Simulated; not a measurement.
**Geometry relaxation, with input and output: RbMgF₃**

RbMgF₃ (5 atoms in the cell), computed with DFT, PBEsol, plane waves, PAW, no spin polarisation.

The structure derives from a Materials Project entry. Figures and captions count atoms from 1; the log counts them from 0 in places.

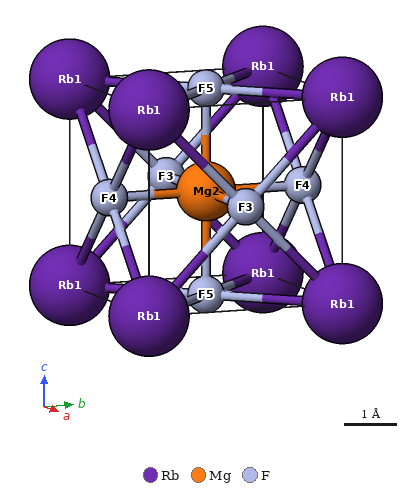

Figure 1. The structure as given in the input (ball-and-stick view of the cell of the calculation, seen slightly off an axis; atoms are numbered from 1 in the order of the input).

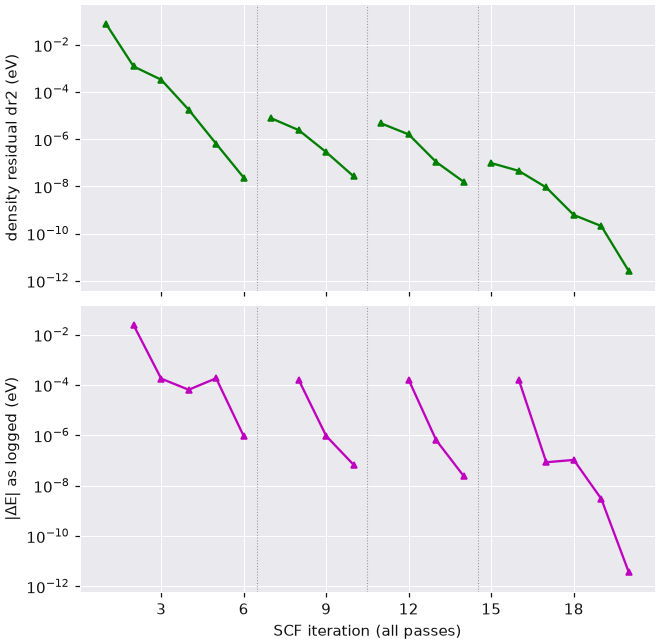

Figure 2. Convergence of the self-consistent field: density residual dr2 and size of the energy change against the SCF iteration. The dotted lines part the SCF passes of the relaxation: geometry steps, rejected trials and re-solves on a re-selected basis. The passes take 6, 4, 4 and 6 iterations.

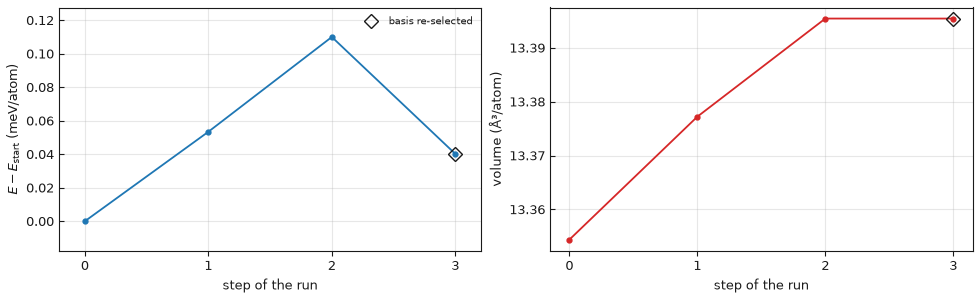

Figure 3. Progress of the relaxation, step by step (the first geometry is step 0 here and step 1 in the log). No atom moves by more than 0.005 Å relative to the cell. Cell: a = b = c 4.057 → 4.061 Å (+0.1 %). Volume +0.3 %. The space group stays Pm-3m (No. 221). After 2 geometry steps the energy has risen by 0.1 meV per atom. All forces vanish by symmetry, so only the cell relaxes. Pressure: 0.24 GPa at the start and 0.02 GPa at the end. A last SCF at the same geometry on a re-selected plane-wave basis shifts the energy by −0.1 meV per atom.

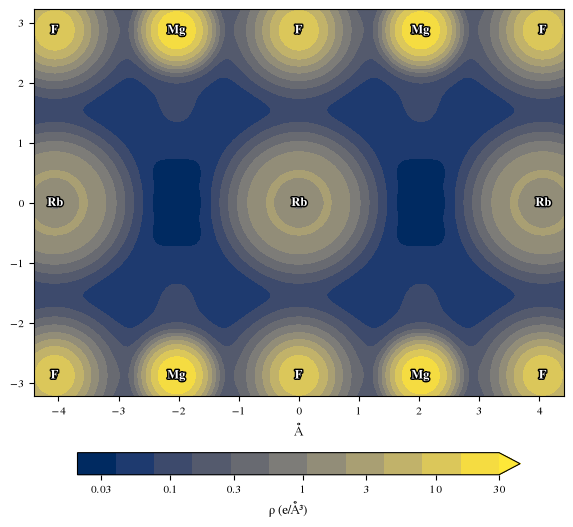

Figure 4. Valence pseudo-density on the (11̄0) plane of the conventional cell. The section cuts through Rb, Mg and F sites. Mg–F (2.03 Å): ρ at the midpoint is about 0.32 e/Å³. Rb–F (2.87 Å): ρ is about 0.11 e/Å³ halfway. Away from the nuclei the density in this plane falls to 0.02 e/Å³ at its lowest. The fields are those of the smooth PAW valence density.

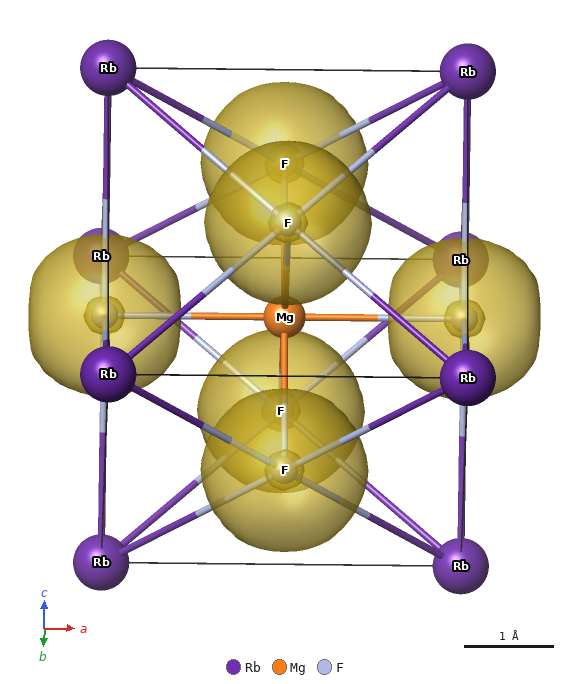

Figure 5. Isosurface of the ELF at 0.6 (yellow), seen at an oblique angle. Core shells and regions of very low density are left out. Sticks mark near contacts. The outline is the cell set on symmetry axes. Along the contacts the grid gives the following. Mg–F (2.03 Å): the ELF is about 0.25 at the midpoint (two separate closed shells). Rb–F (2.87 Å): the ELF is about 0.05 at the midpoint, as expected for two separate closed shells.

The input and output of the run follow.

Input:
```yaml
crystal:
  lattice:
    - [4.056934, 0.0, 0.0]
    - [0.0, 4.056934, 0.0]
    - [0.0, 0.0, 4.056934]
  atoms:
    - { symbol: Rb, position: [0.0, 0.0, 0.0] }
    - { symbol: Mg, position: [0.5, 0.5, 0.5] }
    - { symbol: F, position: [0.0, 0.5, 0.5] }
    - { symbol: F, position: [0.5, 0.0, 0.5] }
    - { symbol: F, position: [0.5, 0.5, 0.0] }
kpoints:
  mp_grid: { grid: [6, 6, 6] }
hamiltonian:
  xc: pbesol
scf:
  occupations: { method: fermi_dirac, width: 0.03 }
relax:
  f_tol: 0.01
  cell: {}
  max_steps: 120
output:
  write_density: true
  write_potential: true
  elf: true
  volumetric_format: npy
```

Run as:
```bash
dft run input.yaml --threads 2 --pin off --max-ram 2211MiB --backend cpu --events-out ev --progress --plain --runs-dir out
```

The program's output:
```
Engine: dft, aarch64-unknown-linux-gnu
Pseudopotentials: kind: paw
Pseudopotential: Rb, paw, valence charge 9, recommended cutoff 420 eV (normal), Rb.paw
Pseudopotential: Mg, paw, valence charge 10, recommended cutoff 420 eV (normal), Mg.paw
Pseudopotential: F, paw, valence charge 7, recommended cutoff 420 eV (normal), F.paw
Functional definition: PBEsol
  exchange = pbesol_x
  correlation = pbesol_c
Crystal: 5 atoms, lattice volume = 66.772 Å³
Basis set: ecut = 420 eV, 1309 PW (Γ), exchange–correlation on 60×60×60 points (8 copies of the dense FFT grid, shifted against one another)
Bands: 25, of which v1, the nominal top of the filled ones, is band 20 counted from 1 (19 counted from 0)
Symmetry: 48 space group operations
Space group: Pm-3m (ITA 221), of the structure as read, at distance tolerance 4.1e-5 Å
k-points: 20 of 216
Non-local potential: Rb, projectors of the file, l = 0: 3, l = 1: 2, l = 2: 2
Non-local potential: Mg, projectors of the file, l = 0: 3, l = 1: 2, l = 2: 1
Non-local potential: F, projectors of the file, l = 0: 2, l = 1: 2, l = 2: 1
PAW form: soft (Blöchl's): semilocal exchange-correlation on the pseudo side does not see the compensation charge
PAW frozen core: Rb, regenerated for the run's functional, and the local potential with it (the file was generated under x = pbe(κ = 0.804, μ = 0.2195149727645171), c = pbe(β = 0.06672455060314922))
PAW frozen core: Mg, regenerated for the run's functional, and the local potential with it (the file was generated under x = pbe(κ = 0.804, μ = 0.2195149727645171), c = pbe(β = 0.06672455060314922))
PAW frozen core: F, regenerated for the run's functional, and the local potential with it (the file was generated under x = pbe(κ = 0.804, μ = 0.2195149727645171), c = pbe(β = 0.06672455060314922))
PAW one-centre angular grid: Rb, 110 points (default); XC on 64 Gauss nodes
PAW one-centre angular grid: Mg, 110 points (default); XC on 64 Gauss nodes
PAW one-centre angular grid: F, 110 points (default); XC on 64 Gauss nodes
Initial density: superposition of atomic densities (neutral atoms: chi_scale 0, normalization atom), corrected by the library's trained network
Initial wavefunctions: pseudopotential atomic-orbital guess
Functional: x = pbesol(κ = 0.804, μ = 0.12345679012345678), c = pbesol(β = 0.046)
SCF iter   1: F=—  HF=-7538.336223 eV  |F-HF|=—  |Δ(HF+E_count)|=         —  Δρ=1.37e-2  dr2=7.71e-2  ethr=1.77e-3  ⟨swp⟩=6.5  Hψ=2541  notcnv=0
preconditioner: auto → Resta (q_TF=auto, 2.505 Å⁻¹)  ε∞=3.0  [insulator: Δε(μ)=6.992 eV  Ē_g=18.181 eV  σ=0.030 eV  W_gap=1.00  n_scr=18 (ndim 8)  ℏωp=25.7 eV  f_vac=0.021  D(μ)=0.00/eV (n_scr^D=0)  ε∞_Penn≈3.0]
SCF iter   2: F=—  HF=-7538.312346 eV  |F-HF|=—  |Δ(HF+E_count)|=   2.39e-2  Δρ=2.27e-3  dr2=1.22e-3  ethr=1.93e-4  ⟨swp⟩=2.0  Hψ=1027  notcnv=0  defer=18
SCF iter   3: F=—  HF=-7538.312166 eV  |F-HF|=—  |Δ(HF+E_count)|=   1.80e-4  Δρ=8.55e-4  dr2=3.36e-4  ethr=3.04e-6  ⟨swp⟩=2.0  Hψ=802  notcnv=0  defer=19
SCF iter   4: F=—  HF=-7538.312231 eV  |F-HF|=—  |Δ(HF+E_count)|=   6.50e-5  Δρ=2.12e-4  dr2=1.80e-5  ethr=8.41e-7  ⟨swp⟩=2.0  Hψ=856  notcnv=0  defer=19
SCF iter   5: F=—  HF=-7538.312417 eV  |F-HF|=—  |Δ(HF+E_count)|=   1.86e-4  Δρ=3.20e-5  dr2=6.43e-7  ethr=4.51e-8  ⟨swp⟩=2.0  Hψ=783  notcnv=0  defer=19
SCF iter   6: F=-7538.312418 eV  HF=-7538.312418 eV  |F-HF|=6.06e-9  |Δ(HF+E_count)|=   9.41e-7  Δρ=6.08e-6  dr2=2.37e-8  ethr=2.50e-10  ⟨swp⟩=9.0  Hψ=3627  notcnv=0
SCF 1 converged in 6 iterations: F = -7538.312418 eV  dr2 = 2.37e-8
  greatest PAW one-centre occupation: 1.000 electrons in one spin orbital (limit 2), on the Mg atom at site 1 (counted from 0), in its partial waves of l = 0
relax step   1: F+E_penalty+E_count = -7538.31241760 eV  Δ(F+E_penalty+E_count) = +0.000e0 eV  max|allowed force component| = 5.220e-29 eV/Å  Δτ_max = 0.0000 Å  P = +0.245 GPa  Ω = 66.772 Å³  (6 SCF iters, dr2 threshold 1.00e-7 eV, accepted)
Crystal: 5 atoms, lattice volume = 66.886 Å³
Basis set: ecut = 420 eV, 1357 PW (Γ), exchange–correlation on 60×60×60 points (8 copies of the dense FFT grid, shifted against one another)
Initial density: handed on by an earlier stage of this run
Initial wavefunctions: those handed on with the density
iter 1 solved again at ethr=1.78e-8 eV; its pass at ethr=3.10e-3 eV (dr2=7.13e-6 eV) is discarded
SCF iter   1: F=—  HF=-7538.311990 eV  |F-HF|=—  |Δ(HF+E_count)|=         —  Δρ=1.03e-4  dr2=7.77e-6  ethr=1.78e-8  ⟨swp⟩=2.0  Hψ=2519  notcnv=0
preconditioner: auto → Resta (q_TF=auto, 2.504 Å⁻¹)  ε∞=3.0  [insulator: Δε(μ)=7.152 eV  Ē_g=18.282 eV  σ=0.030 eV  W_gap=1.00  n_scr=18 (ndim 8)  ℏωp=25.7 eV  f_vac=0.021  D(μ)=0.00/eV (n_scr^D=0)  ε∞_Penn≈3.0]
SCF iter   2: F=—  HF=-7538.312152 eV  |F-HF|=—  |Δ(HF+E_count)|=   1.61e-4  Δρ=6.21e-5  dr2=2.44e-6  ethr=1.78e-8  ⟨swp⟩=2.0  Hψ=865  notcnv=0
SCF iter   3: F=—  HF=-7538.312151 eV  |F-HF|=—  |Δ(HF+E_count)|=   9.45e-7  Δρ=2.54e-5  dr2=2.84e-7  ethr=6.10e-9  ⟨swp⟩=2.3  Hψ=938  notcnv=0
SCF iter   4: F=-7538.312151 eV  HF=-7538.312151 eV  |F-HF|=8.72e-9  |Δ(HF+E_count)|=   6.74e-8  Δρ=7.38e-6  dr2=2.66e-8  ethr=3.75e-10  ⟨swp⟩=8.9  Hψ=3313  notcnv=0
SCF 2 converged in 4 iterations: F = -7538.312151 eV  dr2 = 2.66e-8
relax step   2: F+E_penalty+E_count = -7538.31215052 eV  Δ(F+E_penalty+E_count) = +2.671e-4 eV  max|allowed force component| = 1.087e-29 eV/Å  Δτ_max = 0.0000 Å  P = +0.108 GPa  Ω = 66.886 Å³  energy of the carried Pulay correction = -3.927e-4 eV  (4 SCF iters, dr2 threshold 1.50e-7 eV, accepted)
Crystal: 5 atoms, lattice volume = 66.977 Å³
iter 1 solved again at ethr=1.10e-8 eV; its pass at ethr=3.10e-3 eV (dr2=4.40e-6 eV) is discarded
SCF iter   1: F=—  HF=-7538.311709 eV  |F-HF|=—  |Δ(HF+E_count)|=         —  Δρ=8.07e-5  dr2=4.69e-6  ethr=1.10e-8  ⟨swp⟩=2.0  Hψ=2513  notcnv=0
preconditioner: auto → Resta (q_TF=auto, 2.504 Å⁻¹)  ε∞=3.0  [insulator: Δε(μ)=7.141 eV  Ē_g=18.273 eV  σ=0.030 eV  W_gap=1.00  n_scr=18 (ndim 8)  ℏωp=25.7 eV  f_vac=0.021  D(μ)=0.00/eV (n_scr^D=0)  ε∞_Penn≈3.0]
SCF iter   2: F=—  HF=-7538.311869 eV  |F-HF|=—  |Δ(HF+E_count)|=   1.60e-4  Δρ=4.85e-5  dr2=1.60e-6  ethr=1.10e-8  ⟨swp⟩=2.0  Hψ=871  notcnv=0
SCF iter   3: F=—  HF=-7538.311868 eV  |F-HF|=—  |Δ(HF+E_count)|=   6.39e-7  Δρ=1.76e-5  dr2=1.08e-7  ethr=3.99e-9  ⟨swp⟩=2.2  Hψ=824  notcnv=0
SCF iter   4: F=-7538.311868 eV  HF=-7538.311868 eV  |F-HF|=4.89e-9  |Δ(HF+E_count)|=   2.41e-8  Δρ=5.87e-6  dr2=1.56e-8  ethr=7.35e-11  ⟨swp⟩=8.7  Hψ=3174  notcnv=0
SCF 3 converged in 4 iterations: F = -7538.311868 eV  dr2 = 1.56e-8
relax step   3: F+E_penalty+E_count = -7538.31186834 eV  Δ(F+E_penalty+E_count) = +2.822e-4 eV  max|allowed force component| = 9.545e-30 eV/Å  Δτ_max = 0.0000 Å  P = +0.000 GPa  Ω = 66.977 Å³  energy of the carried Pulay correction = -7.055e-4 eV  (4 SCF iters, dr2 threshold 2.94e-8 eV, accepted)
Initial wavefunctions: pseudopotential atomic-orbital guess (no wavefunctions were taken with the density)
iter 1 solved again at ethr=2.77e-7 eV; its pass at ethr=3.10e-3 eV (dr2=1.11e-4 eV) is discarded
SCF iter   1: F=—  HF=-7538.312054 eV  |F-HF|=—  |Δ(HF+E_count)|=         —  Δρ=2.35e-5  dr2=9.76e-8  ethr=2.77e-7  ⟨swp⟩=3.8  Hψ=3838  notcnv=0
eigensolver tolerance schedule: the retry pair's looser diagonalisation over-reported the residual by 1133.26 of it (diagonalisation noise at 0.11 of the residual, at the tolerance the schedule requests for it); recorded, not acted on — ethr = c·dr2/N_el stays at c = 1.0e-1
preconditioner: auto → Resta (q_TF=auto, 2.504 Å⁻¹)  ε∞=3.0  [insulator: Δε(μ)=7.139 eV  Ē_g=18.272 eV  σ=0.030 eV  W_gap=1.00  n_scr=18 (ndim 8)  ℏωp=25.7 eV  f_vac=0.021  D(μ)=0.00/eV (n_scr^D=0)  ε∞_Penn≈3.0]
SCF iter   2: F=—  HF=-7538.312217 eV  |F-HF|=—  |Δ(HF+E_count)|=   1.63e-4  Δρ=1.55e-5  dr2=4.57e-8  ethr=2.44e-10  ⟨swp⟩=3.4  Hψ=1274  notcnv=0
SCF iter   3: F=—  HF=-7538.312217 eV  |F-HF|=—  |Δ(HF+E_count)|=   8.56e-8  Δρ=8.27e-6  dr2=9.00e-9  ethr=1.14e-10  ⟨swp⟩=2.0  Hψ=690  notcnv=0
SCF iter   4: F=—  HF=-7538.312217 eV  |F-HF|=—  |Δ(HF+E_count)|=   1.06e-7  Δρ=1.67e-6  dr2=6.15e-10  ethr=2.25e-11  ⟨swp⟩=2.0  Hψ=790  notcnv=0
SCF iter   5: F=—  HF=-7538.312217 eV  |F-HF|=—  |Δ(HF+E_count)|=   3.00e-9  Δρ=7.53e-7  dr2=2.08e-10  ethr=1.54e-12  ⟨swp⟩=2.0  Hψ=900  notcnv=0
SCF iter   6: F=-7538.312217 eV  HF=-7538.312217 eV  |F-HF|=7.28e-12  |Δ(HF+E_count)|=  3.64e-12  Δρ=9.74e-8  dr2=2.56e-12  ethr=1.00e-12  ⟨swp⟩=4.5  Hψ=2573  notcnv=0
SCF 4 converged in 6 iterations: F = -7538.312217 eV  dr2 = 2.56e-12
relax step   4: F+E_penalty+E_count = -7538.31221717 eV  Δ(F+E_penalty+E_count) = -3.488e-4 eV  max|allowed force component| = 4.707e-30 eV/Å  Δτ_max = 0.0000 Å  P = +0.021 GPa  Ω = 66.977 Å³  stress off target by 2.09e-2 GPa  SCF on the basis re-selected at this cell (its energy is not comparable with the rows above)  (6 SCF iters)
basis re-selected at this cell: Δ(F+E_penalty+E_count) = -3.488e-4 eV, ΔP = +0.021 GPa vs the last step (what re-selecting the basis moved, of the pressure what is left beyond the Pulay correction that the steps carried, after the strain that the cell walked since its last selection, with what the two solves' SCF thresholds leave and, on support functions, any second-order correction that the steps lacked; it is no measure of the basis error at this ecutwfc). This SCF's stress stands 2.09e-2 GPa from its target on what of the cell is left free (relax.cell.stress_tol is 5.00e-2 GPa) and its largest allowed force component is 4.71e-30 eV/Å (relax.f_tol is 1.00e-2 eV/Å): within both
SCF converged after 6 iterations
Free energy (F): -7538.312217 eV
Harris-Foulkes:  -7538.312217 eV  (|F-HF|=7.28e-12)
Internal energy: -7538.312217 eV  (E = F + TS)
E sigma→0 (E₀):  -7538.312217 eV
Fermi energy:    6.741851 eV
--- Per-component energies (eV) ---
  E_band       = -460.013032
  E_kinetic    = 892.871442
  E_local      = -3746.522381  (includes V_loc(G=0)·N_el)
  E_nonlocal   = 491.893926
  E_hartree    = 1323.175926
  E_xc         = -397.064109
  E_vxc        = -482.033896  (∫ρ·V_xc dr)
  E_paw        = -3431.734295  (= ΣΔE_a)
  E_vpaw       = -262.580248  (= ΣTr[D̂ρ^β])
  E_aug_tail   = 0.006239  (compensation charges beyond the density's cutoff)
  E_ewald      = -2671.248825
  E_core_change = 0.309861  (= ΣΔE_core)
  E_smearing   = -0.000000  (= −TS)
  E_closure    = 0.000000  (closes the sum)
  Σ components = -7538.312217   (vs F -7538.312217, Δ=0.00e0)
--- Forces (eV/Å), atoms counted from 1 ---
  atom   1  Rb    -0.00000000     0.00000000    -0.00000000
  atom   2  Mg     0.00000000     0.00000000    -0.00000000
  atom   3  F     -0.00000000     0.00000000    -0.00000000
  atom   4  F      0.00000000     0.00000000     0.00000000
  atom   5  F      0.00000000     0.00000000     0.00000000
  max |Σ_I F_I| component: 8.02e-30 eV/Å
--- Stress (GPa, compression-positive) ---
        0.020886       0.000000      -0.000000
        0.000000       0.020886       0.000000
       -0.000000       0.000000       0.020886
  P = ⅓ Tr σ = 0.0209 GPa (0.209 kbar)
--- Band table (eV; the first three rows and the last of 20) ---
  k-point 0: bands = ["-67.4990", "-34.4515", "-34.4515", "-34.4515", "-18.9305", "-16.5711", "-16.1222", "-16.1222", "-3.0749", "-3.0749", "-3.0749", "1.0210", "1.0210", "1.0210", "2.5364", "2.5364", "2.5364", "2.9623", "2.9623", "2.9623", "10.2708", "12.7937", "12.7937", "15.4556", "15.4556"]
  k-point 1: bands = ["-67.4990", "-34.4528", "-34.4515", "-34.4515", "-18.9020", "-16.5683", "-16.1512", "-16.1202", "-3.0598", "-3.0314", "-3.0314", "1.0024", "1.0105", "1.0105", "2.4712", "2.4880", "2.4880", "2.6894", "2.8983", "2.8983", "10.7812", "13.0640", "13.1898", "15.6019", "15.6019"]
  k-point 2: bands = ["-67.4990", "-34.4555", "-34.4514", "-34.4514", "-18.8426", "-16.5703", "-16.2043", "-16.1163", "-3.0285", "-2.9398", "-2.9398", "0.9684", "0.9684", "1.0139", "2.1431", "2.3442", "2.4401", "2.4401", "2.7407", "2.7407", "11.9798", "13.6474", "13.8584", "15.8833", "15.8833"]
  k-point 19: bands = ["-67.4989", "-34.4565", "-34.4565", "-34.4565", "-18.7162", "-16.2727", "-16.2727", "-16.2727", "-3.5016", "-3.5016", "-3.5016", "-0.6255", "2.0731", "2.0731", "2.1121", "2.1121", "2.1121", "3.1317", "3.1317", "3.1317", "13.1352", "13.1352", "13.1352", "17.3215", "17.7704"]
--- Relaxed structure (3 steps of the walk, 3 accepted, 1 SCFs on fresh bases) ---
  F+E_penalty+E_count = -7538.31221717 eV   max|allowed force component| = 4.707e-30 eV/Å   (the final SCF, on the basis selected at the relaxed cell)
  cell:  # Å, volume = 66.9772 Å³
    - [4.061087468361535, -3.771612807758337e-34, 1.2839532962581572e-34]
    - [-3.771612807758337e-34, 4.061087468361535, -6.018531076210112e-36]
    - [1.2438297557500897e-34, 6.018531076210112e-36, 4.061087468361535]
  atoms:
    - { symbol: Rb, position: [9.890114236055013e-38, -1.5762369468379243e-37, -1.7307699825355607e-37] }
    - { symbol: Mg, position: [0.5, 0.5, 0.5] }
    - { symbol: F, position: [-2.4725285463026704e-38, 0.5, 0.5] }
    - { symbol: F, position: [0.5, 5.099590125565891e-38, 0.5] }
    - { symbol: F, position: [0.5, 0.5, 2.781594615739793e-38] }
```

Trajectory as extended XYZ (Å, eV, eV/Å), 4 frames, from step=1 to step=4:
```
5
Lattice="4.0569 0.0000 0.0000 0.0000 4.0569 0.0000 0.0000 0.0000 4.0569" Properties=species:S:1:pos:R:3:forces:R:3 step=1 energy=-7538.31242 pressure_GPa=0.24
Rb    0.0000    0.0000    0.0000    0.0000   0.0000   0.0000
Mg    2.0285    2.0285    2.0285    0.0000   0.0000   0.0000
F     0.0000    2.0285    2.0285    0.0000   0.0000   0.0000
F     2.0285    0.0000    2.0285    0.0000   0.0000   0.0000
F     2.0285    2.0285    0.0000    0.0000   0.0000   0.0000
5
Lattice="4.0592 0.0000 0.0000 0.0000 4.0592 0.0000 0.0000 0.0000 4.0592" Properties=species:S:1:pos:R:3:forces:R:3 step=2 energy=-7538.31215 pressure_GPa=0.11
Rb    0.0000    0.0000    0.0000    0.0000   0.0000   0.0000
Mg    2.0296    2.0296    2.0296    0.0000   0.0000   0.0000
F     0.0000    2.0296    2.0296    0.0000   0.0000   0.0000
F     2.0296    0.0000    2.0296    0.0000   0.0000   0.0000
F     2.0296    2.0296    0.0000    0.0000   0.0000   0.0000
5
Lattice="4.0611 0.0000 0.0000 0.0000 4.0611 0.0000 0.0000 0.0000 4.0611" Properties=species:S:1:pos:R:3:forces:R:3 step=3 energy=-7538.31187 pressure_GPa=0.00
Rb    0.0000    0.0000    0.0000    0.0000   0.0000   0.0000
Mg    2.0305    2.0305    2.0305    0.0000   0.0000   0.0000
F     0.0000    2.0305    2.0305    0.0000   0.0000   0.0000
F     2.0305    0.0000    2.0305    0.0000   0.0000   0.0000
F     2.0305    2.0305    0.0000    0.0000   0.0000   0.0000
5
Lattice="4.0611 0.0000 0.0000 0.0000 4.0611 0.0000 0.0000 0.0000 4.0611" Properties=species:S:1:pos:R:3:forces:R:3 step=4 energy=-7538.31222 pressure_GPa=0.02
Rb    0.0000    0.0000    0.0000    0.0000   0.0000   0.0000
Mg    2.0305    2.0305    2.0305    0.0000   0.0000   0.0000
F     0.0000    2.0305    2.0305    0.0000   0.0000   0.0000
F     2.0305    0.0000    2.0305    0.0000   0.0000   0.0000
F     2.0305    2.0305    0.0000    0.0000   0.0000   0.0000
```

Results in brief:

```tsv
quantity	value
outcome	converged
space group (tolerance 0.01 Å)	Pm-3m (221)
electrons treated	40
free energy	−7538.3122 eV
Fermi energy	6.742 eV
gap on the k-point mesh	7.14 eV
pressure	0.02 GPa
final volume	66.98 Å³
largest force (length of the vector) at the end	under 0.001 eV/Å
final cell	a = 4.061 Å, b = 4.061 Å, c = 4.061 Å, α = 90.00°, β = 90.00°, γ = 90.00°
hardware	2 threads of Arm Neoverse V2, 112 GiB of memory available, shared host
wall time	4 s (CPU time 7.5 s)
peak memory	0.34 GiB
```
